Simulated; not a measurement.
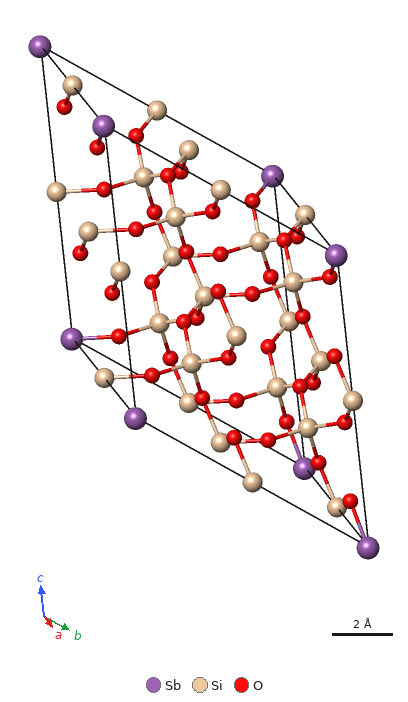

Fig. 1: The starting structure (ball-and-stick view of the cell of the calculation, seen slightly off an axis). An atom can appear more than once, as a periodic image.

## Geometry relaxation, with input and output: SbSi15O32 (part 1 of 4)

- system: SbSi15O32 (defect cell, 48 atoms in the cell)
- method: DFT PBE, scalar-relativistic, plane waves, PAW, spin-polarised

The structure derives from an entry of the Crystallography Open Database.

Output
```
settings of this run that can trade accuracy for cost: output.eigenvalues: false. Do not mix this run's numbers with those of runs without the same settings; the input reference describes each key
Engine: dft, aarch64-unknown-linux-gnu
Pseudopotentials: kind: paw
Pseudopotential: Sb, paw, valence charge 15, recommended cutoff 420 eV (normal), Sb.paw
Pseudopotential: Si, paw, valence charge 4, recommended cutoff 420 eV (normal), Si.paw
Pseudopotential: O, paw, valence charge 6, recommended cutoff 420 eV (normal), O.paw
Functional definition: PBE
  parameter kappa = 0.804
  parameter beta = 0.06672455060314922
  exchange = pbe_x(kappa = kappa, mu = beta*pi^2/3)
  correlation = pbe_c(beta = beta)
Crystal: 48 atoms, lattice volume = 675.251 Å³
Basis set: ecut = 420 eV, 13185 PW (Γ), exchange–correlation on 128×128×144 points (8 copies of the dense FFT grid, shifted against one another)
Bands: 183, of which v1, the nominal top of the filled ones, is band 134 counted from 1 (133 counted from 0)
Symmetry: 1 space group operations
Space group: P1 (ITA 1), of the structure as read, at distance tolerance 8.8e-5 Å
Magnetic group: BNS 1.1 (UNI 1), of the structure as read, at distance tolerance 8.8e-5 Å
k-points: 8
Non-local potential: Sb, projectors of the file, l = 0: 2, l = 1: 2, l = 2: 2, l = 3: 2
Non-local potential: Si, projectors of the file, l = 0: 2, l = 1: 2, l = 2: 2
Non-local potential: O, projectors of the file, l = 0: 2, l = 1: 2, l = 2: 1
PAW form: soft (Blöchl's): semilocal exchange-correlation on the pseudo side does not see the compensation charge
PAW one-centre angular grid: Sb, 590 points (default); XC on 64 Gauss nodes
PAW one-centre angular grid: Si, 110 points (default); XC on 64 Gauss nodes
PAW one-centre angular grid: O, 110 points (default); XC on 64 Gauss nodes
Initial density: superposition of atomic densities (chi_scale 0.1, normalization cell, long waves kept (reshape's long-wave potential 0.29 eV rms))
Starting moments: Σ|m| = 2.5 μB on 5 of 48 sites
Initial wavefunctions: pseudopotential atomic-orbital guess
Functional: x = pbe(κ = 0.804, μ = 0.2195149727645171), c = pbe(β = 0.06672455060314922)
SCF iter   1: F=—  HF=-34244.794030 eV  |F-HF|=—  |Δ(HF+E_count)|=         —  Δρ=6.74e-2 (↑5.94e-2 ↓6.74e-2)  dr2=9.70e1  dr2_m=7.27e-1  M=0.964 μB ∫|m|=0.996 μB  β_m=0.30  ethr=3.10e-3  ⟨swp⟩=6.1  Hψ=13592  notcnv=0  defer=214
preconditioner: auto → Resta (q_TF=auto, 2.337 Å⁻¹)  ε∞=2.9  [insulator: Δε(μ)=0.093 eV  Ē_g=14.219 eV  σ=0.050 eV  W_gap=0.80  n_scr=144 (ndim 8)  ℏωp=19.9 eV  f_vac=0.107  D(μ)=1.89/eV (n_scr^D=0)  ε∞_Penn≈2.9]
spin=Collinear: Resta preconditioning applied to the charge; magnetization (m = ρ↑ − ρ↓) channel mixes plain (no charge-response kernel on spin).
SCF iter   2: F=—  HF=-34221.404823 eV  |F-HF|=—  |Δ(HF+E_count)|=    2.34e1  Δρ=3.30e-2 (↑2.71e-2 ↓3.30e-2)  dr2=2.16e1  dr2_m=4.14e-1  M=0.750 μB ∫|m|=0.778 μB  β_m=0.30  ethr=3.10e-3  ⟨swp⟩=3.0  Hψ=5674  notcnv=0  defer=690
SCF iter   3: F=—  HF=-34216.531008 eV  |F-HF|=—  |Δ(HF+E_count)|=    4.87e0  Δρ=1.64e-2 (↑1.62e-2 ↓1.64e-2)  dr2=2.73e0  dr2_m=2.36e-1  M=0.748 μB ∫|m|=0.770 μB  β_m=0.30  ethr=3.10e-3  ⟨swp⟩=3.0  Hψ=4573  notcnv=0  defer=690
SCF iter   4: F=—  HF=-34216.433684 eV  |F-HF|=—  |Δ(HF+E_count)|=   9.73e-2  Δρ=5.07e-3 (↑5.07e-3 ↓4.76e-3)  dr2=1.05e-1  dr2_m=1.29e-1  M=0.721 μB ∫|m|=0.742 μB  β_m=0.30  ethr=1.02e-3  ⟨swp⟩=2.4  Hψ=5145  notcnv=0  defer=690
SCF iter   5: F=—  HF=-34216.482409 eV  |F-HF|=—  |Δ(HF+E_count)|=   4.87e-2  Δρ=3.82e-3 (↑3.82e-3 ↓3.35e-3)  dr2=3.66e-2  dr2_m=6.94e-2  M=0.718 μB ∫|m|=0.736 μB  β_m=0.30  ethr=3.93e-5  ⟨swp⟩=2.9  Hψ=4840  notcnv=0  defer=690
SCF iter   6: F=—  HF=-34216.525227 eV  |F-HF|=—  |Δ(HF+E_count)|=   4.28e-2  Δρ=2.56e-3 (↑2.35e-3 ↓2.56e-3)  dr2=5.03e-3  dr2_m=3.60e-2  M=0.727 μB ∫|m|=0.744 μB  β_m=0.30  ethr=1.37e-5  ⟨swp⟩=2.0  Hψ=4476  notcnv=0  defer=690
SCF iter   7: F=—  HF=-34216.535739 eV  |F-HF|=—  |Δ(HF+E_count)|=   1.05e-2  Δρ=1.85e-3 (↑1.85e-3 ↓1.77e-3)  dr2=5.48e-4  dr2_m=2.01e-2  M=0.720 μB ∫|m|=0.736 μB  β_m=0.30  ethr=1.89e-6  ⟨swp⟩=2.0  Hψ=4641  notcnv=0  defer=690
Mixer restart at iter 7: flushing history
spin-set hold released at iteration 7 (site moments contracting): the magnetisation degrees of freedom join the quasi-Newton model from the next iteration; the mixer history was flushed
SCF iter   8: F=—  HF=-34216.539631 eV  |F-HF|=—  |Δ(HF+E_count)|=   3.89e-3  Δρ=1.36e-3 (↑1.36e-3 ↓1.33e-3)  dr2=2.99e-4  dr2_m=1.11e-2  M=0.720 μB ∫|m|=0.736 μB  β_m=0.65  ethr=2.05e-7  ⟨swp⟩=2.1  Hψ=4341  notcnv=0  defer=690
SCF iter   9: F=—  HF=-34216.544728 eV  |F-HF|=—  |Δ(HF+E_count)|=   5.10e-3  Δρ=1.21e-4 (↑1.21e-4 ↓6.45e-5)  dr2=6.65e-5  dr2_m=3.91e-5  M=0.723 μB ∫|m|=0.748 μB  β_m=0.67  ethr=1.12e-7  ⟨swp⟩=3.0  Hψ=5762  notcnv=0  defer=690
SCF iter  10: F=—  HF=-34216.544764 eV  |F-HF|=—  |Δ(HF+E_count)|=   3.58e-5  Δρ=4.84e-5 (↑3.77e-5 ↓4.84e-5)  dr2=1.40e-5  dr2_m=8.64e-6  M=0.725 μB ∫|m|=0.751 μB  β_m=0.75  ethr=2.34e-8  ⟨swp⟩=4.0  Hψ=8931  notcnv=0
SCF iter  11: F=—  HF=-34216.544780 eV  |F-HF|=—  |Δ(HF+E_count)|=   1.57e-5  Δρ=1.50e-5 (↑1.50e-5 ↓1.49e-5)  dr2=1.67e-6  dr2_m=1.13e-6  M=0.727 μB ∫|m|=0.753 μB  β_m=0.88  ethr=5.23e-9  ⟨swp⟩=3.2  Hψ=6919  notcnv=0
SCF iter  12: F=-34216.544783 eV  HF=-34216.544784 eV  |F-HF|=5.06e-7  |Δ(HF+E_count)|=   3.99e-6  Δρ=8.01e-6 (↑8.01e-6 ↓7.05e-6)  dr2=1.00e-6  dr2_m=6.29e-8  M=0.728 μB ∫|m|=0.755 μB  ethr=6.25e-10  ⟨swp⟩=3.0  Hψ=6072  notcnv=0
SCF 1 converged in 12 iterations: F = -34216.544783 eV  dr2 = 1.00e-6
  greatest PAW one-centre occupation: 1.002 electrons in one spin orbital (limit 2), on the Sb atom at site 0 (counted from 0), in its partial waves of l = 2
relax step   1: F+E_penalty+E_count = -34216.54478311 eV  Δ(F+E_penalty+E_count) = +0.000e0 eV  max|allowed force component| = 1.721e1 eV/Å  Δτ_max = 0.0000 Å  (12 SCF iters, dr2 threshold 6.25e-5 eV, accepted)
Initial density: handed on by an earlier stage of this run
Starting moments: Σ|m| = 2.5 μB on 5 of 48 sites; this step starts from the density that it was given
Initial wavefunctions: those handed on with the density
iter 1 solved again at ethr=4.15e-4 eV; its pass at ethr=3.10e-3 eV (dr2=1.11e0 eV) is discarded
SCF iter   1: F=—  HF=-34224.584187 eV  |F-HF|=—  |Δ(HF+E_count)|=         —  Δρ=1.12e-2 (↑6.66e-3 ↓1.12e-2)  dr2=1.11e0  dr2_m=1.26e-1  M=0.750 μB ∫|m|=0.788 μB  β_m=0.30  ethr=4.15e-4  ⟨swp⟩=1.0  Hψ=13656  notcnv=0  defer=674
preconditioner: auto → Resta (q_TF=auto, 2.337 Å⁻¹)  ε∞=2.9  [insulator: Δε(μ)=0.129 eV  Ē_g=16.618 eV  σ=0.050 eV  W_gap=0.58  n_scr=144 (ndim 8)  ℏωp=22.9 eV  f_vac=0.196  D(μ)=4.31/eV (n_scr^D=14)  ε∞_Penn≈2.9]
spin=Collinear: Resta preconditioning applied to the charge; magnetization (m = ρ↑ − ρ↓) channel mixes plain (no charge-response kernel on spin).
SCF iter   2: F=—  HF=-34224.440293 eV  |F-HF|=—  |Δ(HF+E_count)|=   1.44e-1  Δρ=7.56e-3 (↑4.70e-3 ↓7.56e-3)  dr2=4.74e-1  dr2_m=7.33e-2  M=0.766 μB ∫|m|=0.801 μB  β_m=0.59  ethr=4.14e-4  ⟨swp⟩=2.4  Hψ=3027  notcnv=0  defer=674
SCF iter   3: F=—  HF=-34224.385071 eV  |F-HF|=—  |Δ(HF+E_count)|=   5.52e-2  Δρ=1.90e-3 (↑1.90e-3 ↓1.77e-3)  dr2=3.02e-2  dr2_m=1.22e-2  M=0.960 μB ∫|m|=1.000 μB  β_m=0.65  ethr=1.77e-4  ⟨swp⟩=2.9  Hψ=5028  notcnv=0  defer=681
SCF iter   4: F=—  HF=-34224.387687 eV  |F-HF|=—  |Δ(HF+E_count)|=   2.62e-3  Δρ=8.02e-4 (↑8.02e-4 ↓4.21e-4)  dr2=5.25e-3  dr2_m=1.64e-3  M=0.994 μB ∫|m|=1.042 μB  β_m=0.73  ethr=1.13e-5  ⟨swp⟩=2.0  Hψ=4582  notcnv=0  defer=687
SCF iter   5: F=—  HF=-34224.387757 eV  |F-HF|=—  |Δ(HF+E_count)|=   7.08e-5  Δρ=1.82e-4 (↑1.82e-4 ↓1.60e-4)  dr2=3.94e-4  dr2_m=6.28e-5  M=0.998 μB ∫|m|=1.054 μB  β_m=0.72  ethr=1.97e-6  ⟨swp⟩=2.0  Hψ=4682  notcnv=0  defer=687
SCF iter   6: F=—  HF=-34224.387810 eV  |F-HF|=—  |Δ(HF+E_count)|=   5.30e-5  Δρ=6.91e-5 (↑6.91e-5 ↓6.43e-5)  dr2=1.04e-4  dr2_m=4.27e-6  M=0.998 μB ∫|m|=1.053 μB  β_m=0.81  ethr=1.48e-7  ⟨swp⟩=2.0  Hψ=4807  notcnv=0  defer=687
SCF iter   7: F=-34224.387804 eV  HF=-34224.387834 eV  |F-HF|=3.03e-5  |Δ(HF+E_count)|=   2.41e-5  Δρ=4.68e-5 (↑4.68e-5 ↓4.11e-5)  dr2=4.69e-5  dr2_m=3.27e-7  M=0.998 μB ∫|m|=1.053 μB  ethr=3.75e-8  ⟨swp⟩=2.4  Hψ=9218  notcnv=0
SCF 2 converged in 7 iterations: F = -34224.387804 eV  dr2 = 4.69e-5
[... from here on the iterations of each SCF are left out, up to the last one ...]
relax step   2: F+E_penalty+E_count = -34224.38780424 eV  Δ(F+E_penalty+E_count) = -7.843e0 eV  max|allowed force component| = 4.435e0 eV/Å  Δτ_max = 0.1965 Å  (7 SCF iters, dr2 threshold 1.00e-4 eV, accepted)
preconditioner: auto → Resta (q_TF=auto, 2.337 Å⁻¹)  ε∞=2.9  [insulator: Δε(μ)=0.293 eV  Ē_g=16.496 eV  σ=0.050 eV  W_gap=1.00  n_scr=144 (ndim 8)  ℏωp=22.9 eV  f_vac=0.196  D(μ)=0.00/eV (n_scr^D=0)  ε∞_Penn≈2.9]
spin=Collinear: Resta preconditioning applied to the charge; magnetization (m = ρ↑ − ρ↓) channel mixes plain (no charge-response kernel on spin).
SCF 3 converged in 6 iterations: F = -34226.308060 eV  dr2 = 4.35e-5
relax step   3: F+E_penalty+E_count = -34226.30806013 eV  Δ(F+E_penalty+E_count) = -1.920e0 eV  max|allowed force component| = 1.507e0 eV/Å  Δτ_max = 0.1712 Å  (6 SCF iters, dr2 threshold 1.00e-4 eV, accepted)
preconditioner: auto → Resta (q_TF=auto, 2.337 Å⁻¹)  ε∞=3.0  [insulator: Δε(μ)=0.383 eV  Ē_g=16.341 eV  σ=0.050 eV  W_gap=1.00  n_scr=144 (ndim 8)  ℏωp=22.9 eV  f_vac=0.190  D(μ)=0.00/eV (n_scr^D=0)  ε∞_Penn≈3.0]
spin=Collinear: Resta preconditioning applied to the charge; magnetization (m = ρ↑ − ρ↓) channel mixes plain (no charge-response kernel on spin).
SCF 4 converged in 6 iterations: F = -34226.877482 eV  dr2 = 3.52e-5
relax step   4: F+E_penalty+E_count = -34226.87748240 eV  Δ(F+E_penalty+E_count) = -5.694e-1 eV  max|allowed force component| = 1.812e-1 eV/Å  Δτ_max = 0.2000 Å  (6 SCF iters, dr2 threshold 1.00e-4 eV, accepted)
preconditioner: auto → Resta (q_TF=auto, 2.337 Å⁻¹)  ε∞=3.0  [insulator: Δε(μ)=0.411 eV  Ē_g=16.395 eV  σ=0.050 eV  W_gap=1.00  n_scr=144 (ndim 8)  ℏωp=22.9 eV  f_vac=0.190  D(μ)=0.00/eV (n_scr^D=0)  ε∞_Penn≈3.0]
spin=Collinear: Resta preconditioning applied to the charge; magnetization (m = ρ↑ − ρ↓) channel mixes plain (no charge-response kernel on spin).
SCF 5 converged in 10 iterations: F = -34226.918070 eV  dr2 = 4.18e-8
relax step   5: F+E_penalty+E_count = -34226.91806976 eV  Δ(F+E_penalty+E_count) = -4.059e-2 eV  max|allowed force component| = 6.252e-1 eV/Å  Δτ_max = 0.2000 Å  (10 SCF iters, accepted)
preconditioner: auto → Resta (q_TF=auto, 2.337 Å⁻¹)  ε∞=3.0  [insulator: Δε(μ)=0.549 eV  Ē_g=16.362 eV  σ=0.050 eV  W_gap=1.00  n_scr=144 (ndim 8)  ℏωp=22.9 eV  f_vac=0.190  D(μ)=0.00/eV (n_scr^D=0)  ε∞_Penn≈3.0]
spin=Collinear: Resta preconditioning applied to the charge; magnetization (m = ρ↑ − ρ↓) channel mixes plain (no charge-response kernel on spin).
SCF 6 converged in 7 iterations: F = -34226.959692 eV  dr2 = 6.54e-6
relax step   6: F+E_penalty+E_count = -34226.95969207 eV  Δ(F+E_penalty+E_count) = -4.162e-2 eV  max|allowed force component| = 3.768e-1 eV/Å  Δτ_max = 0.2000 Å  (7 SCF iters, dr2 threshold 2.44e-5 eV, accepted)
preconditioner: auto → Resta (q_TF=auto, 2.337 Å⁻¹)  ε∞=3.0  [insulator: Δε(μ)=0.636 eV  Ē_g=16.392 eV  σ=0.050 eV  W_gap=1.00  n_scr=144 (ndim 8)  ℏωp=22.9 eV  f_vac=0.190  D(μ)=0.00/eV (n_scr^D=0)  ε∞_Penn≈3.0]
spin=Collinear: Resta preconditioning applied to the charge; magnetization (m = ρ↑ − ρ↓) channel mixes plain (no charge-response kernel on spin).
SCF 7 converged in 6 iterations: F = -34226.991129 eV  dr2 = 2.39e-5
relax step   7: F+E_penalty+E_count = -34226.99112929 eV  Δ(F+E_penalty+E_count) = -3.144e-2 eV  max|allowed force component| = 1.101e-1 eV/Å  Δτ_max = 0.1024 Å  (6 SCF iters, dr2 threshold 5.16e-5 eV, accepted)
preconditioner: auto → Resta (q_TF=auto, 2.337 Å⁻¹)  ε∞=3.0  [insulator: Δε(μ)=0.636 eV  Ē_g=16.386 eV  σ=0.050 eV  W_gap=1.00  n_scr=144 (ndim 8)  ℏωp=22.9 eV  f_vac=0.191  D(μ)=0.00/eV (n_scr^D=0)  ε∞_Penn≈3.0]
spin=Collinear: Resta preconditioning applied to the charge; magnetization (m = ρ↑ − ρ↓) channel mixes plain (no charge-response kernel on spin).
SCF 8 converged in 9 iterations: F = -34226.995441 eV  dr2 = 5.32e-9
relax step   8: F+E_penalty+E_count = -34226.99544123 eV  Δ(F+E_penalty+E_count) = -4.312e-3 eV  max|allowed force component| = 7.192e-2 eV/Å  Δτ_max = 0.0463 Å  (9 SCF iters, accepted)
SCF iter   1: F=—  HF=-34226.995723 eV  |F-HF|=—  |Δ(HF+E_count)|=         —  Δρ=5.86e-4 (↑3.93e-4 ↓5.86e-4)  dr2=2.68e-3  dr2_m=3.67e-4  M=1.000 μB ∫|m|=1.084 μB  β_m=0.30  ethr=1.02e-5  ⟨swp⟩=2.4  Hψ=6098  notcnv=0  defer=695
preconditioner: auto → Resta (q_TF=auto, 2.337 Å⁻¹)  ε∞=3.0  [insulator: Δε(μ)=0.645 eV  Ē_g=16.385 eV  σ=0.050 eV  W_gap=1.00  n_scr=144 (ndim 8)  ℏωp=22.9 eV  f_vac=0.191  D(μ)=0.00/eV (n_scr^D=0)  ε∞_Penn≈3.0]
spin=Collinear: Resta preconditioning applied to the charge; magnetization (m = ρ↑ − ρ↓) channel mixes plain (no charge-response kernel on spin).
SCF iter   2: F=—  HF=-34226.995456 eV  |F-HF|=—  |Δ(HF+E_count)|=   2.67e-4  Δρ=4.05e-4 (↑2.86e-4 ↓4.05e-4)  dr2=1.31e-3  dr2_m=1.93e-4  M=1.000 μB ∫|m|=1.084 μB  β_m=0.63  ethr=1.00e-6  ⟨swp⟩=2.0  Hψ=3456  notcnv=0  defer=695
SCF iter   3: F=—  HF=-34226.995340 eV  |F-HF|=—  |Δ(HF+E_count)|=   1.16e-4  Δρ=7.99e-5 (↑6.87e-5 ↓7.99e-5)  dr2=9.55e-5  dr2_m=3.04e-6  M=1.000 μB ∫|m|=1.084 μB  β_m=0.59  ethr=4.91e-7  ⟨swp⟩=2.0  Hψ=4369  notcnv=0  defer=695
SCF iter   4: F=—  HF=-34226.995953 eV  |F-HF|=—  |Δ(HF+E_count)|=   6.13e-4  Δρ=3.07e-5 (↑3.07e-5 ↓2.37e-5)  dr2=1.01e-5  dr2_m=5.70e-7  M=1.000 μB ∫|m|=1.084 μB  β_m=0.66  ethr=3.58e-8  ⟨swp⟩=2.0  Hψ=3980  notcnv=0  defer=695
SCF iter   5: F=—  HF=-34226.995954 eV  |F-HF|=—  |Δ(HF+E_count)|=   1.16e-6  Δρ=9.63e-6 (↑7.50e-6 ↓9.63e-6)  dr2=1.45e-6  dr2_m=8.05e-8  M=1.000 μB ∫|m|=1.084 μB  β_m=0.67  ethr=3.78e-9  ⟨swp⟩=2.0  Hψ=3868  notcnv=0  defer=695
SCF iter   6: F=—  HF=-34226.995954 eV  |F-HF|=—  |Δ(HF+E_count)|=   3.47e-7  Δρ=3.79e-6 (↑3.79e-6 ↓3.28e-6)  dr2=2.77e-7  dr2_m=6.88e-9  M=1.000 μB ∫|m|=1.084 μB  β_m=0.64  ethr=5.45e-10  ⟨swp⟩=2.0  Hψ=4041  notcnv=0  defer=695
iter 7 did not close the SCF: its close was put off for a magnetic moment that had not settled (scf_convergence_deferred on its scf_iter line)
SCF iter   7: F=-34226.995954 eV  HF=-34226.995954 eV  |F-HF|=2.71e-8  |Δ(HF+E_count)|=   4.25e-8  Δρ=1.59e-6 (↑1.28e-6 ↓1.59e-6)  dr2=4.03e-8  dr2_m=2.20e-9  M=1.000 μB ∫|m|=1.084 μB  β_m=0.77  ethr=3.75e-11  ⟨swp⟩=4.0  Hψ=8825  notcnv=0
SCF iter   8: F=-34226.995954 eV  HF=-34226.995954 eV  |F-HF|=9.17e-9  |Δ(HF+E_count)|=   3.78e-8  Δρ=8.87e-7 (↑8.87e-7 ↓8.66e-7)  dr2=1.65e-8  dr2_m=8.70e-11  M=1.000 μB ∫|m|=1.084 μB  ethr=1.51e-11  ⟨swp⟩=2.0  Hψ=8734  notcnv=0
SCF 9 converged in 8 iterations: F = -34226.995954 eV  dr2 = 1.65e-8
relax step   9: F+E_penalty+E_count = -34226.99595426 eV  Δ(F+E_penalty+E_count) = -5.130e-4 eV  max|allowed force component| = 1.393e-2 eV/Å  Δτ_max = 0.0111 Å  (8 SCF iters, accepted)
```

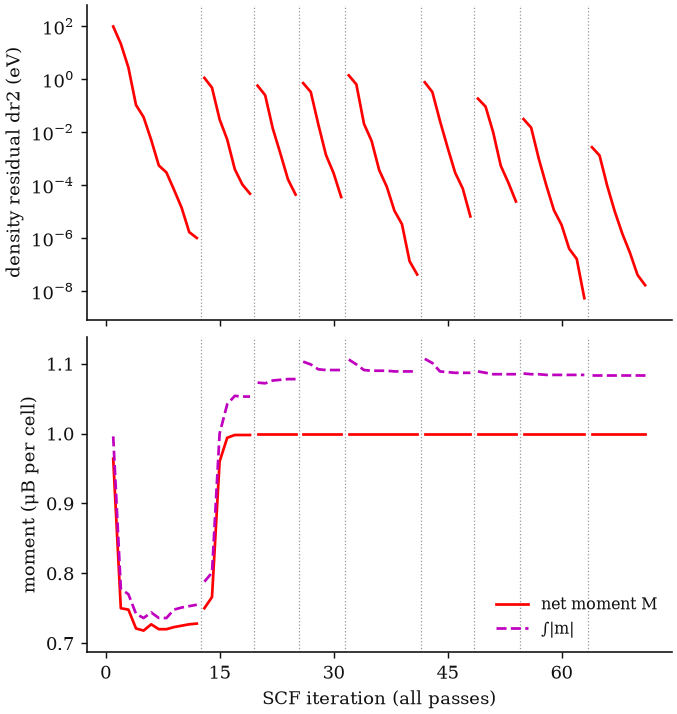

Fig. 2: Convergence of the self-consistent field: density residual dr2 and magnetic moment against the SCF iteration. The dotted lines part the SCF passes of the relaxation: geometry steps, rejected trials and re-solves on a re-selected basis. The 9 passes take 6 to 12 iterations each, 71 in all. The net moment starts and ends at 1.0 μB per cell.

Run time: the run behind this (48 atoms in its input) needed 6.2 min on 4 threads of Arm Neoverse V1, with a peak memory of 3.5 GiB. Command: `dft run input.yaml --threads 4 --pin off --max-ram 10240MiB --backend cpu --events-out ev --progress --plain --runs-dir out`. The host was shared, so the time is rough. The program was a development build.
